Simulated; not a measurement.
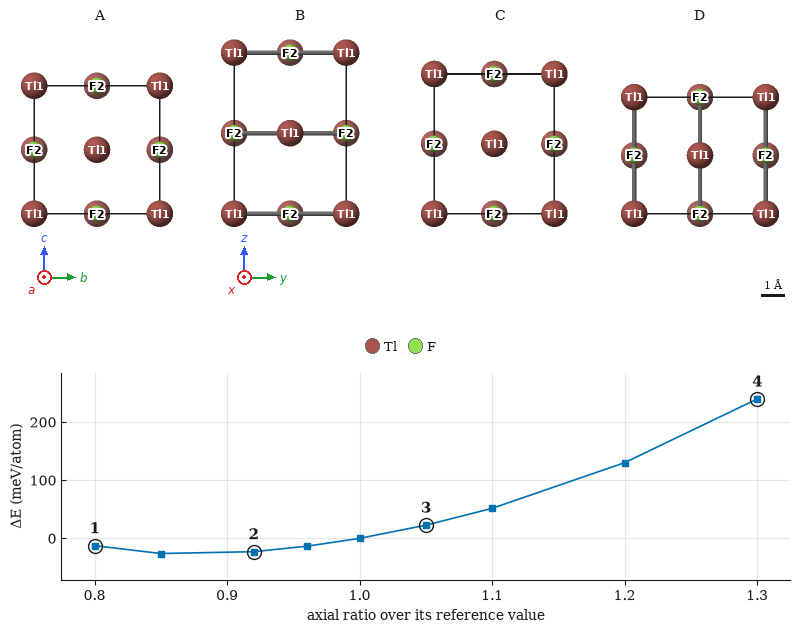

Energy scan for solid TlF (Fmmm), in which the ratio of the cell's length along z to its lengths across, counted as 1 for the reference, is changed at fixed volume (a c/a path), with the atoms kept at their fractional coordinates. x, y and z are the Cartesian axes of the input. The frames are shuffled; the numbered points of the plot belong to them. The picture is a ball-and-stick view of the conventional cell (4 times the calculation's cell), seen along the a axis. Lengths and directions refer to the drawn axes.

The calculation used DFT PBEsol, scalar-relativistic, plane waves, PAW. Set-up: plane-wave cutoff 420 eV; k-point mesh 10 × 10 × 10; occupations gaussian; smearing width 0.05 eV; no spin polarisation. Energies (free energies at the smearing named) are counted from the cell as listed in its source, which wasn't relaxed.

Match the frames to the points.

Answer. Point 1 is frame D (the relative ratio 0.80, −12.6 meV/atom); 2 is frame A (the relative ratio 0.92, −22.9 meV/atom); 3 is frame C (the relative ratio 1.05, 22.7 meV/atom); 4 is frame B (the relative ratio 1.30, 239.7 meV/atom). The lowest computed point lies at the relative ratio 0.85 (−26.1 meV/atom). The unrelaxed reference is under a pressure of 0.7 GPa. The distortion keeps the space group Fmmm. At the relative ratio 1.30 the cell of the drawing goes a 5.180 → 4.746 Å, b 5.495 → 5.035 Å, c 6.080 → 7.242 Å.

Run times: 9 of the runs behind this (PBEsol single point; inputs of 2 atoms) took 3.4 to 5 s of wall time each (median 4.3 s), on one thread (processor not recorded). Launch command: `dft run input.yaml --threads 1 --pin off --max-ram 1228MiB --backend cpu --events-out ev --progress --plain --runs-dir out`. The program was a development build.
